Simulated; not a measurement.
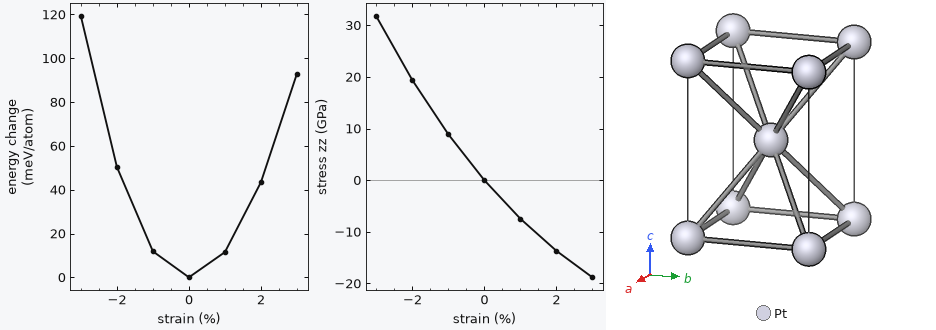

The figure shows the energy change and stress zz against strain for Pt, space group Fm-3m (No. 225). The cell is drawn beside the plot.

Starting cell:
```
CELL_PARAMETERS angstrom
1.97011 1.97011 0.00000
-1.97011 1.97011 0.00000
0.00000 0.00000 3.94022
ATOMIC_POSITIONS crystal
Pt 0.00000 0.00000 0.00000
Pt 0.50000 0.50000 0.50000
```

Method: energy, stress and cell of a relaxed crystal along a series of strains, atoms and what the cell freedom names relaxed within the symmetry; stress is positive in compression; plane waves with PAW datasets, Γ-centred k mesh; energies extrapolated to zero smearing. Level: r2SCAN, no spin polarisation.

- wave cutoff: 500 eV
- k mesh: 18×18×14
- occupations: Gaussian
- smearing width: 0.1 eV
- strain kind: isotropic
- cell freedom: cell held, all vectors scaled

Is the given structure stable along this path?

Answer. Yes: the energy rises on both sides of the starting structure, which is therefore a minimum along this path.

How does the stress zz vary with strain?

Answer. It falls from 31.70 GPa at strain −3 % to −18.81 GPa at 3 %, and changes sign near 0 %.

Is there a gap?

Answer. No, the levels on the k mesh show a metal at every point.

Run times: 7 timed runs behind this (r2SCAN single point; inputs of 2 atoms) needed 16 to 31 s of wall time each (median 22 s), on one thread of AMD EPYC 7R43 (Zen 3). Launch command: `dft run input.yaml --threads 1 --pin off --max-ram 2560MiB --backend cpu --events-out ev --progress --plain --runs-dir out`. The hosts were shared with other jobs. The program was a development build.
